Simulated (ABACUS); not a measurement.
# Electronic-structure run of MoTe2 (part 1 of 2)

- system: MoTe2 (P6₃/mmc, 6 atoms in the cell)
- method: Kohn-Sham DFT of a periodic cell, r2SCAN, SG15 ONCV 1.2 PBE, no spin polarisation (ABACUS 3.10.1)

The structure derives from an entry of the Crystallography Open Database.

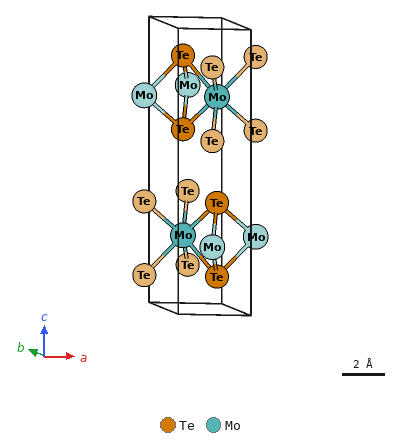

**Figure 1.** The input geometry (ball-and-stick view of the cell of the calculation, seen slightly off an axis; neighbours outside the cell are drawn fainter). An atom can appear more than once, as a periodic image.

### Input
```
INPUT_PARAMETERS
suffix              Te2Mo
calculation         scf
basis_type          pw
pseudo_dir          ./
latname             hexagonal
symmetry            1
dft_functional      MGGA_X_R2SCAN+MGGA_C_R2SCAN
ecutwfc             96
pseudo_rcut         7
nspin               1
nbands              62
ks_solver           dav
smearing_method     fd
smearing_sigma      0.00367493
scf_thr             1e-08
scf_nmax            100
mixing_type         broyden
mixing_beta         0.7
cal_force           1
cal_stress          1
mixing_tau          1
out_chg             1
out_pot             2
out_elf             1
```

### File STRU
```
ATOMIC_SPECIES
Te 127.6000 Te_ONCV_PBE-1.2.upf
Mo 95.9500 Mo_ONCV_PBE-1.2.upf

LATTICE_CONSTANT
6.6484344517

LATTICE_PARAMETERS
3.9718037633

ATOMIC_POSITIONS
Direct

Te
0.0
4
0.6666666667 0.3333333333 0.3790000000 1 1 1
0.3333333333 0.6666666667 0.8790000000 1 1 1
0.6666666667 0.3333333333 0.1210000000 1 1 1
0.3333333333 0.6666666667 0.6210000000 1 1 1

Mo
0.0
2
0.6666666667 0.3333333333 0.7500000000 1 1 1
0.3333333333 0.6666666667 0.2500000000 1 1 1
```

### File KPT
```
K_POINTS
0
Gamma
6 6 1 0 0 0
```

Launch command:
```bash
OMP_NUM_THREADS=1 mpirun -np 4 abacus > log
```

### What the program printed
```
ABACUS v3.10.1

               Atomic-orbital Based Ab-initio Computation at UStc

 ------------------------------------------------------------------------------------

 READING GENERAL INFORMATION
                           global_out_dir = OUT.Te2Mo/
                           global_in_card = INPUT
                               pseudo_dir = ./
                              orbital_dir =
                                    DSIZE = 4
                                    GSIZE = 1

 READING UNITCELL INFORMATION
                                    ntype = 2
                  lattice constant (Bohr) = 6.64843
              lattice constant (Angstrom) = 3.5182

 READING ATOM TYPE 1
                               atom label = Te
                      L=0, number of zeta = 1
                      L=1, number of zeta = 1
                      L=2, number of zeta = 1
             number of atom for this type = 4

 READING ATOM TYPE 2
                               atom label = Mo
                      L=0, number of zeta = 1
                      L=1, number of zeta = 1
                      L=2, number of zeta = 1
             number of atom for this type = 2

                        TOTAL ATOM NUMBER = 6
DIRECT COORDINATES
    atom                   x                   y                   z     mag                  vx                  vy                  vz
taud_Te1            0.6666666667        0.3333333333        0.3790000000  0.0000        0.0000000000        0.0000000000        0.0000000000
taud_Te2            0.3333333333        0.6666666667        0.8790000000  0.0000        0.0000000000        0.0000000000        0.0000000000
taud_Te3            0.6666666667        0.3333333333        0.1210000000  0.0000        0.0000000000        0.0000000000        0.0000000000
taud_Te4            0.3333333333        0.6666666667        0.6210000000  0.0000        0.0000000000        0.0000000000        0.0000000000
taud_Mo1            0.6666666667        0.3333333333        0.7500000000  0.0000        0.0000000000        0.0000000000        0.0000000000
taud_Mo2            0.3333333333        0.6666666667        0.2500000000  0.0000        0.0000000000        0.0000000000        0.0000000000

                          Volume (Bohr^3) = 1010.83
                             Volume (A^3) = 149.789

 Lattice vectors: (Cartesian coordinate: in unit of a_0)
                   +1                  +0                  +0
                 -0.5           +0.866025                  +0
                   +0                  +0             +3.9718
 Reciprocal vectors: (Cartesian coordinate: in unit of 2 pi/a_0)
                   +1            +0.57735                  -0
                   -0             +1.1547                  -0
                   +0                  -0           +0.251775
 The esolver type has been set to : ksdft_pw

                PAO radial cut off (Bohr) = 7

 Read in pseudopotential file is Te_ONCV_PBE-1.2.upf
                     pseudopotential type = NC
          exchange-correlation functional = PBE
                 nonlocal core correction = 0
                        valence electrons = 16
                                     lmax = 2
                           number of zeta = 0
                     number of projectors = 6
                           L of projector = 0
                           L of projector = 0
                           L of projector = 1
                           L of projector = 1
                           L of projector = 2
                           L of projector = 2
 XC functional updated to : MGGA_X_R2SCAN+MGGA_C_R2SCAN
          exchange-correlation functional = MGGA_X_R2SCAN+MGGA_C_R2SCAN
                PAO radial cut off (Bohr) = 7

 Read in pseudopotential file is Mo_ONCV_PBE-1.2.upf
                     pseudopotential type = NC
          exchange-correlation functional = PBE
                 nonlocal core correction = 0
                        valence electrons = 14
                                     lmax = 2
                           number of zeta = 0
                     number of projectors = 6
                           L of projector = 0
                           L of projector = 0
                           L of projector = 1
                           L of projector = 1
                           L of projector = 2
                           L of projector = 2
 XC functional updated to : MGGA_X_R2SCAN+MGGA_C_R2SCAN
          exchange-correlation functional = MGGA_X_R2SCAN+MGGA_C_R2SCAN
     initial pseudo atomic orbital number = 0

 SETUP THE ELECTRONS NUMBER
            electron number of element Te = 16
      total electron number of element Te = 64
            electron number of element Mo = 14
      total electron number of element Mo = 28
            AUTOSET number of electrons:  = 92
                           occupied bands = 46
                                   NBANDS = 62
                                   NLOCAL = 54

%%%%%%%%%%%%%%%%%%%%%%%%%%%%%%%%%%%%%%%%%%%%%%%%%%%%%%%%%%%%%%%%%%%%%%%%%%%%%%%%%%%%%%%%%%%%%%%%%%%%%%%%%%
 Warning: the number of valence electrons in pseudopotential > 6 for Te: [Kr] 4d10 5s2 5p4
 Warning: the number of valence electrons in pseudopotential > 6 for Mo: [Kr] 4d5 5s1
 Pseudopotentials with additional electrons can yield (more) accurate outcomes, but may be less efficient.
 If you're confident that your chosen pseudopotential is appropriate, you can safely ignore this warning.
%%%%%%%%%%%%%%%%%%%%%%%%%%%%%%%%%%%%%%%%%%%%%%%%%%%%%%%%%%%%%%%%%%%%%%%%%%%%%%%%%%%%%%%%%%%%%%%%%%%%%%%%%%

 SETUP THE PLANE WAVE BASIS
 energy cutoff for charge/potential (unit:Ry) = 384
            fft grid for charge/potential = [ 45, 45, 180 ]
                        fft grid division = [ 1, 1, 1 ]
        big fft grid for charge/potential = [ 45, 45, 180 ]
                                     nbxx = 91125
                                     nrxx = 91125

 SETUP PLANE WAVES FOR CHARGE/POTENTIAL
                    number of plane waves = 128355
                         number of sticks = 1159

 PARALLEL PW FOR CHARGE/POTENTIAL
     PROC   COLUMNS(POT)             PW
        1            289          32075
        2            290          32092
        3            290          32094
        4            290          32094
 --------------- sum -------------------
        4           1159         128355
                            number of |g| = 5158
                                  max |g| = 429.893
                                  min |g| = 1.33333

----------- Double Check Mixing Parameters Begin ------------
mixing_type: broyden
mixing_beta: 0.7
mixing_gg0: 1
mixing_gg0_min: 0.1
mixing_ndim: 8
----------- Double Check Mixing Parameters End ------------

 LATTICE VECTORS: (CARTESIAN COORDINATE: IN UNIT OF A0)
                   +1                  +0                  +0
                 -0.5           +0.866025                  +0
                   +0                  +0             +3.9718
                       right hand lattice = 1
                                   NORM_A = 1
                                   NORM_B = 1
                                   NORM_C = 3.9718
                           ALPHA (DEGREE) = 90
                           BETA  (DEGREE) = 90
                           GAMMA (DEGREE) = 120

 The lattice vectors have been changed (STRU_SIMPLE.cif)

(for optimal symmetric configuration:)
                             BRAVAIS TYPE = 4
                     BRAVAIS LATTICE NAME = 04. Hexagonal cell
                                    ibrav = 4
                                    IBRAV = 4
                                  BRAVAIS = HEXAGONAL CELL
                       LATTICE CONSTANT A = 1
                                C/A RATIO = 3.9718
Original cell was already a primitive cell.
                        ROTATION MATRICES = 24
              PURE POINT GROUP OPERATIONS = 12
                   SPACE GROUP OPERATIONS = 24
                                       C2 = 3
                                       C3 = 2
                                       C4 = 0
                                       C6 = 0
                                       S1 = 3
                                       S3 = 0
                                       S4 = 0
                                       S6 = 2
                              POINT GROUP = D_3d
                                       C2 = 7
                                       C3 = 2
                                       C4 = 0
                                       C6 = 2
                                       S1 = 7
                                       S3 = 2
                                       S4 = 0
                                       S6 = 2
               POINT GROUP IN SPACE GROUP = D_6h

 SETUP K-POINTS
                                    nspin = 1
                   Input type of k points = Monkhorst-Pack(Gamma)
                                   nkstot = 36
                       right hand lattice = 1
(for reciprocal lattice: )
                             BRAVAIS TYPE = 4
                     BRAVAIS LATTICE NAME = 04. Hexagonal cell
                                    ibrav = 4
                       right hand lattice = 1
(for k-lattice: )
                             BRAVAIS TYPE = 4
                     BRAVAIS LATTICE NAME = 04. Hexagonal cell
                                    ibrav = 4
                       right hand lattice = 1
                        ROTATION MATRICES = 24
                               nkstot_ibz = 7
K-POINTS REDUCTION ACCORDING TO SYMMETRY
     IBZ    DIRECT_X    DIRECT_Y    DIRECT_Z  WEIGHT  ibz2bz
       1  0.00000000  0.00000000  0.00000000  0.0278       0
       2 -0.16666667  0.16666667  0.00000000  0.1667       1
       3 -0.33333333  0.33333333  0.00000000  0.1667       2
       4  0.50000000  0.50000000  0.00000000  0.0833       3
       5 -0.16666667  0.33333333  0.00000000  0.1667       7
       6  0.50000000  0.33333333  0.00000000  0.3333       8
       7  0.33333333  0.33333333  0.00000000  0.0556      14

                               nkstot now = 7
[... K-POINTS DIRECT COORDINATES: 7 rows ...]

           k-point number in this process = 7
       minimum distributed K point number = 7
[... stars of the k points ...]

[... K-POINTS CARTESIAN COORDINATES: 7 rows ...]

[... K-POINTS DIRECT COORDINATES: 7 rows ...]

 SETUP PLANE WAVES FOR WAVE FUNCTIONS
     energy cutoff for wavefunc (unit:Ry) = 96
              fft grid for wave functions = [ 45, 45, 180 ]
                    number of plane waves = 21187
                         number of sticks = 349

 PARALLEL PW FOR WAVE FUNCTIONS
     PROC   COLUMNS(POT)             PW
        1             88           5308
        2             87           5291
        3             87           5297
        4             87           5291
 --------------- sum -------------------
        4            349          21187

 SETUP NONLOCAL PSEUDOPOTENTIALS IN PLANE WAVE BASIS
 Te non-local projectors:
 projector 1 L=0
 projector 2 L=0
 projector 3 L=1
 projector 4 L=1
 projector 5 L=2
 projector 6 L=2
 Mo non-local projectors:
 projector 1 L=0
 projector 2 L=0
 projector 3 L=1
 projector 4 L=1
 projector 5 L=2
 projector 6 L=2
      TOTAL NUMBER OF NONLOCAL PROJECTORS = 108

 Init Non-Local PseudoPotential table :
 Init Non-Local-Pseudopotential done.

                                     npwx = 4029

 -------------------------------------------
 SELF-CONSISTENT
 -------------------------------------------
                                 init_chg = atomic

 PW ALGORITHM --------------- ION=   1  ELEC=   1--------------------------------

 Notice: Threshold on eigenvalues was too large.
 hsover_error=0.92 > DRHO=0.17483
 Origin diag ethr = 0.01
 New diag ethr = 0.000190033

 Density error is 0.167471327168
                          Error Threshold = 0.000190032812265
----------------------------------------------------------
     Energy           Rydberg                 eV
----------------------------------------------------------
 E_KohnSham     -969.9642507413      -13197.0406663823
 E_Harris       -963.5657855684      -13109.9850815767
 E_Fermi        0.9798795010         13.3319445669
----------------------------------------------------------

 PW ALGORITHM --------------- ION=   1  ELEC=   2--------------------------------

 Density error is 0.0628878087535
                          Error Threshold = 0.000182034051269
----------------------------------------------------------
     Energy           Rydberg                 eV
----------------------------------------------------------
 E_KohnSham     -970.1132871667      -13199.0684109768
 E_Harris       -970.4641653460      -13203.8423535195
 E_Fermi        1.0049122385         13.6725324334
----------------------------------------------------------

 PW ALGORITHM --------------- ION=   1  ELEC=   3--------------------------------

 Density error is 0.137565984168
                          Error Threshold = 6.83563138625e-05
----------------------------------------------------------
     Energy           Rydberg                 eV
----------------------------------------------------------
 E_KohnSham     -970.1542713919      -13199.6260299689
 E_Harris       -965.1768118847      -13131.9042191065
 E_Fermi        0.9758588300         13.2772405313
----------------------------------------------------------

 PW ALGORITHM --------------- ION=   1  ELEC=   4--------------------------------

 Density error is 0.000513079457647
                          Error Threshold = 6.83563138625e-05
----------------------------------------------------------
     Energy           Rydberg                 eV
----------------------------------------------------------
 E_KohnSham     -970.1760023223      -13199.9216944442
 E_Harris       -970.1269055897      -13199.2536991279
 E_Fermi        0.9976644328         13.5739209783
----------------------------------------------------------

 PW ALGORITHM --------------- ION=   1  ELEC=   5--------------------------------

 Density error is 2.97168155006e-05
                          Error Threshold = 5.57695062659e-07
----------------------------------------------------------
     Energy           Rydberg                 eV
----------------------------------------------------------
 E_KohnSham     -970.1763952676      -13199.9270407402
 E_Harris       -970.2175675749      -13200.4872187189
 E_Fermi        0.9981822664         13.5809664649
----------------------------------------------------------

 PW ALGORITHM --------------- ION=   1  ELEC=   6--------------------------------

 Density error is 2.75317500486e-06
                          Error Threshold = 3.23008864137e-08
----------------------------------------------------------
     Energy           Rydberg                 eV
----------------------------------------------------------
 E_KohnSham     -970.1764057455      -13199.9271832990
 E_Harris       -970.1597576002      -13199.7006736611
 E_Fermi        0.9982006202         13.5812161817
```
